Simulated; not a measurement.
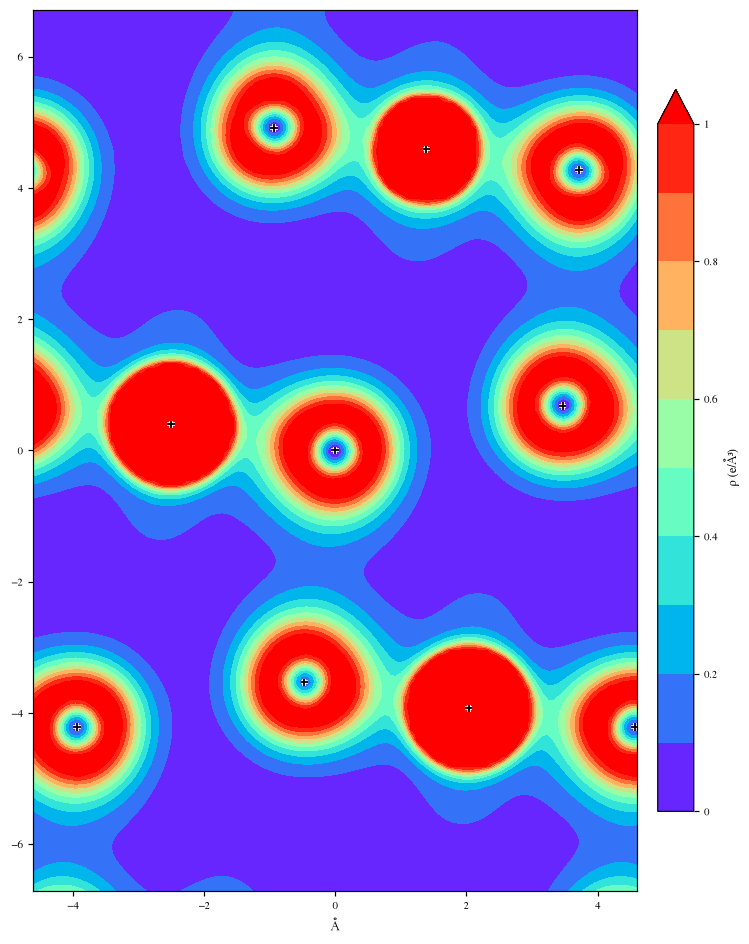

The valence charge density (pseudo) on a plane through atoms (crosses mark nuclei in the plane).

These are results of DFT PBE+D3(BJ), scalar-relativistic, plane waves, PAW, not measurements.

Candidates:
A. Ta₁₆S (slab), a = 5.69 Å, b = 5.69 Å, c = 25.97 Å, α = 90.00°, β = 90.00°, γ = 109.47°. Relaxed with some atoms or directions held in place (force components of up to 0.6 eV/Å remain).
B. Hf₈NiS₁₈ (cell charge −1, with a compensating background) (cell with a defect), a = 8.50 Å, b = 8.50 Å, c = 8.50 Å, α = 79.00°, β = 79.00°, γ = 79.00°. Spin-polarised.

**Which system is this?**

Candidate B: Hf₈NiS₁₈ on the (011̄) plane of the calculation cell, which holds Ni, Hf and S. Ni–S (2.35 Å): the density is about 0.49 e/Å³ at the midpoint. Hf–S (2.53 Å): ρ is about 0.48 e/Å³ halfway.

Of two timed runs behind this (PBE+D3(BJ) relaxation; inputs of 17 to 27 atoms), the shorter needed 7.4 min of wall time and the longer 17 min, on 2 to 4 threads of Arm Neoverse N1 or Arm Neoverse V2. The hosts were shared with other jobs. The program was a development build.
